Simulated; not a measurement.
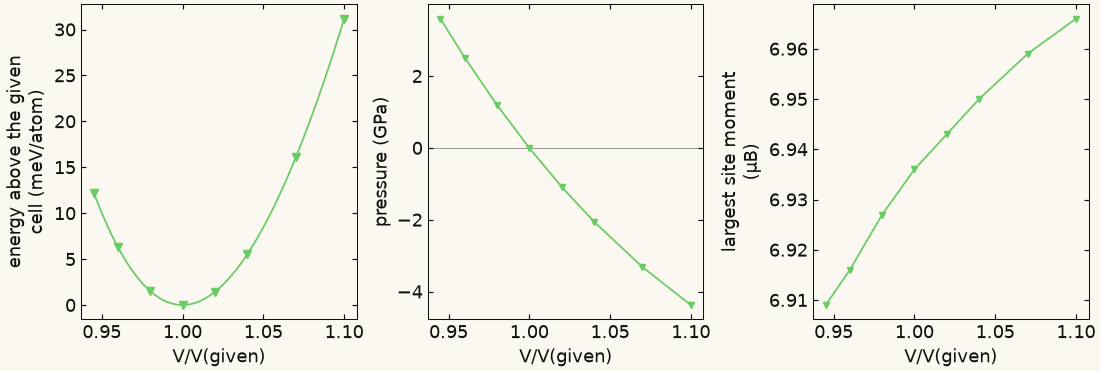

Plotted: energy above the given cell, pressure and largest site moment against V/V(given) for EuAl₂Ga₂, space group I4/mmm (No. 139).

Starting cell:
```cif
data_structure
_symmetry_space_group_name_H-M 'P 1'
_symmetry_Int_Tables_number 1
_cell_length_a 6.3435
_cell_length_b 6.3435
_cell_length_c 6.3435
_cell_angle_alpha 140.074
_cell_angle_beta 140.074
_cell_angle_gamma 57.742
_cell_volume 104.23
loop_
_atom_site_label
_atom_site_type_symbol
_atom_site_fract_x
_atom_site_fract_y
_atom_site_fract_z
_atom_site_occupancy
Al1 Al 0.75000 0.25000 0.50000 1
Al2 Al 0.25000 0.75000 0.50000 1
Eu1 Eu 0.00000 0.00000 0.00000 1
Ga1 Ga 0.61460 0.61460 0.00000 1
Ga2 Ga 0.38540 0.38540 0.00000 1
```

Computed with an electronic-structure code: plane-wave density functional theory, PAW datasets, Gaussian smearing 0.05 eV: equation of state, the given cell scaled in volume with shape and atoms relaxed at each volume (as far as symmetry leaves them free); third-order Birch-Murnaghan fit. Level: PBE+U, collinear spin. Hubbard U_eff: Eu 6 eV. The state reached is ferromagnetic.

PAW set soft_2; wave cutoff 420 eV; k mesh 8×8×8.

V(given) is 20.85 Å³/atom.

Question: What equilibrium volume and bulk modulus follow from the curve?

Answer: A third-order Birch–Murnaghan fit gives V0 = 20.84 Å³/atom, B0 = 56.5 GPa and B′ = 4.2.

Question: Read off the course of the pressure.

Answer: It falls from 3.599 GPa at V/V(given) 0.945 to −4.375 GPa at 1.100, and changes sign near 1.000.

Caveats: filled bands differ between k-points; not tested for a lower state; state of the open shells carried from another run.

Time and hardware: 8 of the runs behind this (inputs of 5 atoms) took 34 to 51 s of wall time each (median 35 s), on 4 threads of Arm Neoverse V2. Launch command: `dft run input.yaml --threads 4 --pin off --max-ram 7168MiB --backend cpu --events-out ev --progress --plain --runs-dir out`. The hosts were shared, and the program was a development build.
